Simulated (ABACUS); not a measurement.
Run report: GaAs, band-structure run (part 2 of 3)

The same run, continued: GaAs (F-43m, 2 atoms in the cell); Kohn-Sham DFT of a periodic cell, PBE, PseudoDojo NC SR 0.5 PBE stringent, no spin polarisation (ABACUS 3.10.1); cutoff 1551.05 eV, 7×7×7 k-mesh, fermi-dirac of 0.05 eV. The structure derives from an entry of the Crystallography Open Database.

Geometry of the input (Å; fractional positions):
```
0.0000  2.8268  2.8268
2.8268  0.0000  2.8268
2.8268  2.8268  0.0000
As 0.2500  0.2500  0.2500
Ga 0.0000  0.0000  0.0000
```

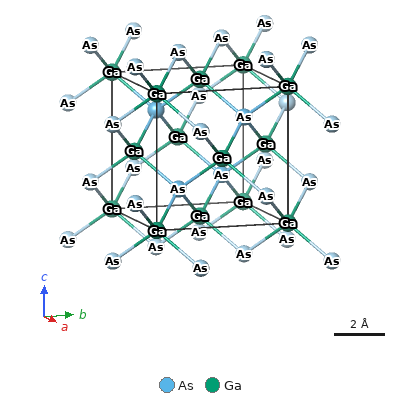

Fig. 1: The structure (ball-and-stick view of the cell 4 times as large as that of the calculation, set on its symmetry axes, seen slightly off an axis; neighbours outside the cell are drawn fainter).

**Output, continued**
```
(for optimal symmetric configuration:)
                             BRAVAIS TYPE = 3
                     BRAVAIS LATTICE NAME = 03. Cubic F (face-centered)
                                    ibrav = 3
                                    IBRAV = 3
                                  BRAVAIS = FACE CENTERED CUBIC
                       LATTICE CONSTANT A = 5.6537
Original cell was already a primitive cell.
                        ROTATION MATRICES = 48
              PURE POINT GROUP OPERATIONS = 24
                   SPACE GROUP OPERATIONS = 24
                                       C2 = 3
                                       C3 = 8
                                       C4 = 0
                                       C6 = 0
                                       S1 = 6
                                       S3 = 0
                                       S4 = 6
                                       S6 = 0
                              POINT GROUP = T_d
                                       C2 = 3
                                       C3 = 8
                                       C4 = 0
                                       C6 = 0
                                       S1 = 6
                                       S3 = 0
                                       S4 = 6
                                       S6 = 0
               POINT GROUP IN SPACE GROUP = T_d

 SETUP K-POINTS
                                    nspin = 1
                   Input type of k points = Monkhorst-Pack(Gamma)
                                   nkstot = 343
                       right hand lattice = 1
(for reciprocal lattice: )
                             BRAVAIS TYPE = 2
                     BRAVAIS LATTICE NAME = 02. Cubic I (body-centered)
                                    ibrav = 2
                       right hand lattice = 1
(for k-lattice: )
                             BRAVAIS TYPE = 2
                     BRAVAIS LATTICE NAME = 02. Cubic I (body-centered)
                                    ibrav = 2
                       right hand lattice = 1
                        ROTATION MATRICES = 48
                               nkstot_ibz = 20
K-POINTS REDUCTION ACCORDING TO SYMMETRY
     IBZ    DIRECT_X    DIRECT_Y    DIRECT_Z  WEIGHT  ibz2bz
       1  0.00000000  0.00000000  0.00000000  0.0029       0
       2  0.14285714  0.14285714  0.14285714  0.0233       1
       3  0.28571429  0.28571429  0.28571429  0.0233       2
       4  0.42857143  0.42857143  0.42857143  0.0233       3
       5  0.14285714  0.14285714  0.00000000  0.0175       8
       6  0.28571429  0.14285714  0.28571429  0.0700       9
       7  0.42857143  0.28571429  0.42857143  0.0700      10
       8 -0.42857143  0.42857143  0.42857143  0.0700      11
       9  0.42857143  0.28571429  0.28571429  0.0700      12
      10  0.28571429  0.14285714  0.14285714  0.0350      13
      11  0.28571429  0.28571429  0.00000000  0.0175      16
      12  0.42857143  0.42857143  0.14285714  0.0700      17
      13 -0.28571429  0.42857143  0.42857143  0.0700      18
      14 -0.42857143  0.28571429  0.28571429  0.0350      19
      15  0.42857143  0.42857143  0.00000000  0.0175      24
      16 -0.14285714  0.42857143  0.42857143  0.0350      25
      17  0.42857143  0.28571429  0.14285714  0.0700      66
      18 -0.42857143  0.42857143  0.28571429  0.1399      67
      19 -0.42857143  0.42857143  0.14285714  0.0700      74
      20 -0.28571429  0.42857143  0.28571429  0.0700      75

                               nkstot now = 20
[... K-POINTS DIRECT COORDINATES: 20 rows ...]

           k-point number in this process = 20
       minimum distributed K point number = 20
[... stars of the k points ...]

[... K-POINTS CARTESIAN COORDINATES: 20 rows ...]

[... K-POINTS DIRECT COORDINATES: 20 rows ...]

 SETUP PLANE WAVES FOR WAVE FUNCTIONS
     energy cutoff for wavefunc (unit:Ry) = 114
              fft grid for wave functions = [ 54, 54, 54 ]
                    number of plane waves = 7799
                         number of sticks = 511

 PARALLEL PW FOR WAVE FUNCTIONS
     PROC   COLUMNS(POT)             PW
        1            128           1950
        2            128           1951
        3            128           1951
        4            127           1947
 --------------- sum -------------------
        4            511           7799

 SET NONLOCAL PSEUDOPOTENTIAL PROJECTORS
 SET NONLOCAL PSEUDOPOTENTIAL PROJECTORS
 max number of nonlocal projetors among all species is 6

 -------------------------------------------
 SELF-CONSISTENT
 -------------------------------------------

 SETUP SEARCHING RADIUS FOR PROGRAM TO SEARCH ADJACENT ATOMS
                  longest orb rcut (Bohr) = 8
   longest nonlocal projector rcut (Bohr) = 1.62
                     search radius (Bohr) = 19.2
              searching radius is (Bohr)) = 19.2
         searching radius unit is (Bohr)) = 1.89
                         PeriodicBoundary = 1
                        Radius(unit:lat0) = 10.2
                                   glayer = [ 5, 5, 5 ]
                             glayer_minus = [ 4, 4, 4 ]

Find the coordinate range of the input atom(unit:lat0).
                                  min_tau = [ -22.6, -22.6, -22.6 ]
                                  max_tau = [ 24, 24, 24 ]
                                BoxNumber = [ 9, 9, 9 ]

 SETUP EXTENDED REAL SPACE GRID FOR GRID INTEGRATION
                          real space grid = [ 54, 54, 54 ]
                 big cell numbers in grid = [ 27, 27, 27 ]
             meshcell numbers in big cell = [ 2, 2, 2 ]
                        extended fft grid = [ 36, 36, 36 ]
                dimension of extened grid = [ 100, 100, 100 ]
                            UnitCellTotal = 125
              Atom number in sub-FFT-grid = 2
    Local orbitals number in sub-FFT-grid = 44
                                ParaV.nnr = 32670
                                 init_chg = atomic

 LCAO ALGORITHM --------------- ION=   1  ELEC=   1--------------------------------

 Density error is 0.0240994563827
----------------------------------------------------------
     Energy           Rydberg                 eV
----------------------------------------------------------
 E_KohnSham     -1107.1926034199     -15064.1281899643
 E_Harris       -1107.2726235437     -15065.2169196035
 E_Fermi        0.7197441486         9.7926215237
----------------------------------------------------------

 LCAO ALGORITHM --------------- ION=   1  ELEC=   2--------------------------------

 Density error is 0.00844623233324
----------------------------------------------------------
     Energy           Rydberg                 eV
----------------------------------------------------------
 E_KohnSham     -1107.2001010942     -15064.2302010572
 E_Harris       -1106.7797224169     -15058.5106557282
 E_Fermi        0.7388162888         10.0521113027
----------------------------------------------------------

 LCAO ALGORITHM --------------- ION=   1  ELEC=   3--------------------------------

 Density error is 0.00307664161964
----------------------------------------------------------
     Energy           Rydberg                 eV
----------------------------------------------------------
 E_KohnSham     -1107.2009330769     -15064.2415207629
 E_Harris       -1107.0945202939     -15062.7937005731
 E_Fermi        0.7404433892         10.0742491392
----------------------------------------------------------

 LCAO ALGORITHM --------------- ION=   1  ELEC=   4--------------------------------

 Density error is 0.00037344767998
----------------------------------------------------------
     Energy           Rydberg                 eV
----------------------------------------------------------
 E_KohnSham     -1107.2009780491     -15064.2421326410
 E_Harris       -1107.1548449008     -15063.6144589578
 E_Fermi        0.7438474984         10.1205644208
----------------------------------------------------------

 LCAO ALGORITHM --------------- ION=   1  ELEC=   5--------------------------------

 Density error is 8.14783565773e-05
----------------------------------------------------------
     Energy           Rydberg                 eV
----------------------------------------------------------
 E_KohnSham     -1107.2009792853     -15064.2421494596
 E_Harris       -1107.1942335752     -15064.1503693658
 E_Fermi        0.7444258372         10.1284331247
----------------------------------------------------------

 LCAO ALGORITHM --------------- ION=   1  ELEC=   6--------------------------------

 Density error is 6.77903825134e-06
----------------------------------------------------------
     Energy           Rydberg                 eV
----------------------------------------------------------
 E_KohnSham     -1107.2009793274     -15064.2421500325
 E_Harris       -1107.1993157568     -15064.2195159937
 E_Fermi        0.7445653738         10.1303316176
----------------------------------------------------------

 LCAO ALGORITHM --------------- ION=   1  ELEC=   7--------------------------------

 Density error is 1.51584214897e-06
----------------------------------------------------------
     Energy           Rydberg                 eV
----------------------------------------------------------
 E_KohnSham     -1107.2009793282     -15064.2421500437
 E_Harris       -1107.2007322382     -15064.2387882111
 E_Fermi        0.7445806280         10.1305391610
----------------------------------------------------------

 LCAO ALGORITHM --------------- ION=   1  ELEC=   8--------------------------------

 Density error is 2.36315428709e-07
----------------------------------------------------------
     Energy           Rydberg                 eV
----------------------------------------------------------
 E_KohnSham     -1107.2009793282     -15064.2421500438
 E_Harris       -1107.2010413633     -15064.2429940751
 E_Fermi        0.7445837544         10.1305816984
----------------------------------------------------------

 LCAO ALGORITHM --------------- ION=   1  ELEC=   9--------------------------------

 Density error is 4.57201074858e-08
----------------------------------------------------------
     Energy           Rydberg                 eV
----------------------------------------------------------
 E_KohnSham     -1107.2009793282     -15064.2421500433
 E_KS(sigma->0) -1107.2009784627     -15064.2421382685
 E_Harris       -1107.2009827689     -15064.2421968569
 E_band         -154.6851956493      -2104.6000570759
 E_one_elec     -990.0288330527      -13470.0333138081
 E_Hartree      478.6262005727       6512.0435398798
 E_xc           -107.0288357554      -1456.2020165800
 E_Ewald        -488.7695093619      -6650.0503359855
 E_entropy(-TS) -0.0000017309        -0.0000235495
 E_descf        0.0000000000         0.0000000000
 E_exx          0.0000000000         0.0000000000
 E_Fermi        0.7445832297         10.1305745598
----------------------------------------------------------

 charge density convergence is achieved
 final etot is -15064.24215 eV
 EFERMI = 10.13057456 eV
The vacuum level is 12.139803997 eV

 STATE ENERGY(eV) AND OCCUPATIONS    NSPIN == 1
 1/20 kpoint (Cartesian) = 0.0000 0.0000 0.0000 (1559 pws)
       1       -175.008     0.00583090
       2       -134.005     0.00583090
       3       -118.385     0.00583090
       4       -118.385     0.00583090
       5       -118.385     0.00583090
       6       -84.7073     0.00583090
       7       -84.7073     0.00583090
       8       -84.7073     0.00583090
       9       -25.3893     0.00583090
      10       -25.3893     0.00583090
      11       -25.3893     0.00583090
      12       -25.3767     0.00583090
      13       -25.3767     0.00583090
      14       -5.07028     0.00583090
      15       -5.07028     0.00583090
      16       -5.07028     0.00583090
      17       -4.99287     0.00583090
      18       -4.99287     0.00583090
      19       -2.91963     0.00583090
      20        9.81914     0.00581943
      21        9.81914     0.00581943
      22        9.81914     0.00581943
      23        10.3860    3.50099e-05
      24        13.5774    6.71633e-33
      25        13.5774    6.71633e-33
      26        13.5774    6.71633e-33
      27        18.1176    2.46302e-72
      28        19.9841    1.51163e-88
      29        19.9841    1.51163e-88
      30        22.4085        0.00000
      31        22.4085        0.00000
      32        22.4085        0.00000
      33        36.1828        0.00000
```
